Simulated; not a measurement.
## Energy of Al along a shift of atoms along one path

System: Al (P2₁, 4 atoms in the cell).
Method: DFT PBE+D3(BJ), scalar-relativistic, plane waves, PAW, PAW set soft_1, no spin polarisation.

The 5 runs differ only in the geometry, by a shift of atoms along one path in a fixed cell. The shift s is measured from run 3: Al1 moves along the Cartesian direction (1.00, 0.00, 0.00), and Al3 with it in fixed proportion. The structure derives from a Materials Project entry.

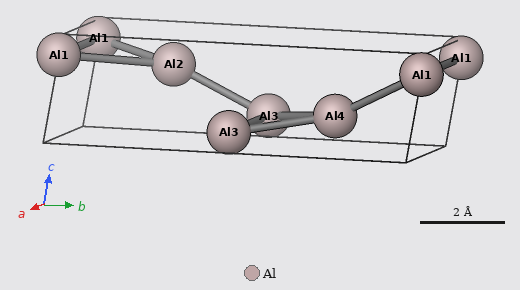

Figure 1. The structure of run 3 (ball-and-stick view of the cell of the calculation, set on other vectors, seen slightly off an axis; atoms are numbered from 1 in the order of the input). An atom can appear more than once, as a periodic image.

## Input of run 3
```yaml
crystal:
  lattice:
    - [2.8144222649, 0.0, 0.0]
    - [-1.4072111325, 2.4373611784, 0.0]
    - [0.0, 0.0, 9.2410470711]
  atoms:
    - { symbol: Al, position: [-0.2012170844, -0.1867593544, 0.0] }
    - { symbol: Al, position: [0.3333333333, 0.6666666667, 0.25] }
    - { symbol: Al, position: [0.2012170844, 0.1867593544, 0.5] }
    - { symbol: Al, position: [0.6666666667, 0.3333333333, 0.75] }
basis:
  ecutwfc: 420
kpoints:
  mp_grid: { grid: [18, 18, 4] }
hamiltonian:
  xc: pbe
  pseudopotentials: { kind: paw, paw: { folder: soft_1 } }
  dispersion: d3bj
scf:
  occupations: { method: gaussian, width: 0.15 }
output:
  forces: true
  stress: true
  eigenvalues: true
```

Command:
```bash
dft run input.yaml --threads 2 --pin off --max-ram 4096MiB --backend cpu --events-out ev --progress --plain --runs-dir out
```

Run 4 differs from it as follows:
```diff
-    - { symbol: Al, position: [-0.2012170844, -0.1867593544, 0.0] }
+    - { symbol: Al, position: [-0.1473161464, -0.1867593544, 0.0] }
-    - { symbol: Al, position: [0.2012170844, 0.1867593544, 0.5] }
+    - { symbol: Al, position: [0.1473161464, 0.1867593544, 0.5] }
```

## Results, with one run withheld

| run | shift s of Al1 (Å) | free energy per atom, from the lowest run given (meV) | pressure (GPa) | force along the path (eV/Å) |
| --- | --- | --- | --- | --- |
| 1 | −0.3035 | 77.76 | 4.35 | 0.951 |
| 2 | −0.1517 | 44.93 | 3.31 | 0.767 |
| 3 | 0.0000 | 20.23 | 2.48 | 0.529 |
| 4 | 0.1517 | ? | ? | ? |
| 5 | 0.3035 | 0.00 | 1.76 | 0.000 |

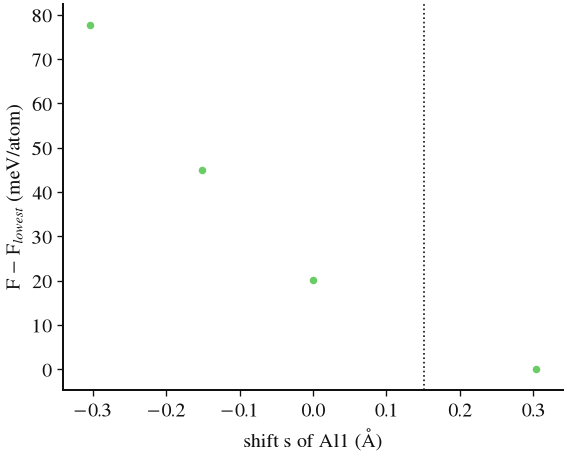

Figure 2. Free energy per atom of the runs given; the dotted line marks run 4.

Fit the runs given and predict run 4.

A quadratic polynomial in the coordinate, fitted to the 4 runs given, misses them by at most 0.35 meV per atom. With x = s + 0.0379, it reads F = 25.649 − 143.56 x + 200.07 x² (meV per atom). At run 4 it gives 5.62 meV per atom, and the run itself gives 5.08. The slope of the fit gives a force −dF/ds of 0.271 eV/Å along the path (summed over the atoms that move), and the printed forces give 0.268 eV/Å. The fit has no minimum inside this range. The fit misses that run by 0.54 meV per atom.

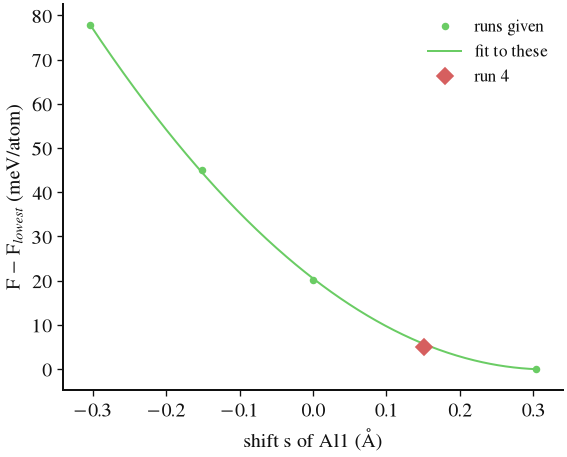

Figure 3. The fit and the withheld run.

## Output, shortened to warnings, some set-up lines, iterations and results (run 4)
```
Basis set: ecut = 420 eV, 1243 PW (Γ), exchange–correlation on 40×40×128 points (8 copies of the dense FFT grid, shifted against one another)
Symmetry: 2 space group operations
k-points: 492 of 1296 (time reversal used)
Initial density: superposition of atomic densities (chi_scale 0.1, normalization cell)
[...]
SCF iter   1: F=—  HF=-2151.294197 eV  |F-HF|=—  |Δ(HF+E_count)|=         —  Δρ=2.36e-2  dr2=3.57e-1  ethr=3.10e-3  ⟨swp⟩=6.6  Hψ=86887  notcnv=0  defer=19
SCF iter   2: F=—  HF=-2151.230244 eV  |F-HF|=—  |Δ(HF+E_count)|=   6.40e-2  Δρ=1.56e-2  dr2=1.57e-1  ethr=2.98e-3  ⟨swp⟩=1.0  Hψ=10843  notcnv=0  defer=49
SCF iter   3: F=—  HF=-2151.148937 eV  |F-HF|=—  |Δ(HF+E_count)|=   8.13e-2  Δρ=2.94e-4  dr2=5.56e-5  ethr=1.31e-3  ⟨swp⟩=1.1  Hψ=5905  notcnv=0  defer=258
SCF iter   4: F=—  HF=-2151.148638 eV  |F-HF|=—  |Δ(HF+E_count)|=   2.99e-4  Δρ=1.85e-4  dr2=8.82e-5  ethr=4.63e-7  ⟨swp⟩=2.0  Hψ=8909  notcnv=0  defer=258
SCF iter   5: F=—  HF=-2151.148652 eV  |F-HF|=—  |Δ(HF+E_count)|=   1.34e-5  Δρ=8.14e-5  dr2=1.61e-5  ethr=4.63e-7  ⟨swp⟩=2.0  Hψ=7953  notcnv=0  defer=258
SCF iter   6: F=—  HF=-2151.148647 eV  |F-HF|=—  |Δ(HF+E_count)|=   4.49e-6  Δρ=2.08e-5  dr2=9.52e-7  ethr=1.34e-7  ⟨swp⟩=1.6  Hψ=7389  notcnv=0  defer=260
SCF iter   7: F=-2151.148647 eV  HF=-2151.148647 eV  |F-HF|=1.53e-8  |Δ(HF+E_count)|=   2.50e-7  Δρ=3.53e-6  dr2=2.06e-8  ethr=8.33e-10  ⟨swp⟩=8.2  Hψ=31849  notcnv=0
SCF 1 converged in 7 iterations: F = -2151.148647 eV  dr2 = 2.06e-8
SCF converged after 7 iterations
Free energy (F): -2151.148647 eV
Harris-Foulkes:  -2151.148647 eV  (|F-HF|=1.53e-8)
Internal energy: -2151.132437 eV  (E = F + TS)
E sigma→0 (E₀):  -2151.140542 eV
Entropy (-TS):   -0.016210 eV (-4.053 meV/atom)
Fermi energy:    8.319142 eV
--- Per-component energies (eV) ---
  E_band       = 45.784116
  E_kinetic    = 92.709815
  E_local      = 43.650129  (includes V_loc(G=0)·N_el)
  E_nonlocal   = 40.963759
  E_hartree    = 0.509224
  E_xc         = -151.936616
  E_vxc        = -118.196705  (∫ρ·V_xc dr)
  E_paw        = -1878.069844  (= ΣΔE_a)
  E_vpaw       = -14.361278  (= ΣTr[D̂ρ^β])
  E_aug_tail   = -0.000010  (compensation charges beyond the density's cutoff)
  E_ewald      = -297.555284
  E_disp       = -1.403611  (pairwise vdW)
  E_smearing   = -0.016210  (= −TS)
  E_closure    = 0.000000  (closes the sum)
  Σ components = -2151.148647   (vs F -2151.148647, Δ=0.00e0)
--- Forces (eV/Å), atoms counted from 1 ---
  atom   1  Al     0.13375304     0.39853553     0.10773906
  atom   2  Al    -0.18371926     0.23221480    -0.10773869
  atom   3  Al    -0.13375304    -0.39853553     0.10773906
  atom   4  Al     0.18371926    -0.23221480    -0.10773869
  max |Σ_I F_I| component: 7.44e-7 eV/Å
--- Stress (GPa, compression-positive) ---
        0.435721      -0.130642       0.000000
       -0.130642       0.250676       0.000000
        0.000000       0.000000       5.154380
  P = ⅓ Tr σ = 1.9469 GPa (19.469 kbar)
```

Cost: 5 timed runs behind this (PBE+D3(BJ) single point; inputs of 4 atoms) took 23 to 47 s of wall time each (median 42 s), on 2 threads of Arm Neoverse N1. The hosts were shared, and the program was a development build.
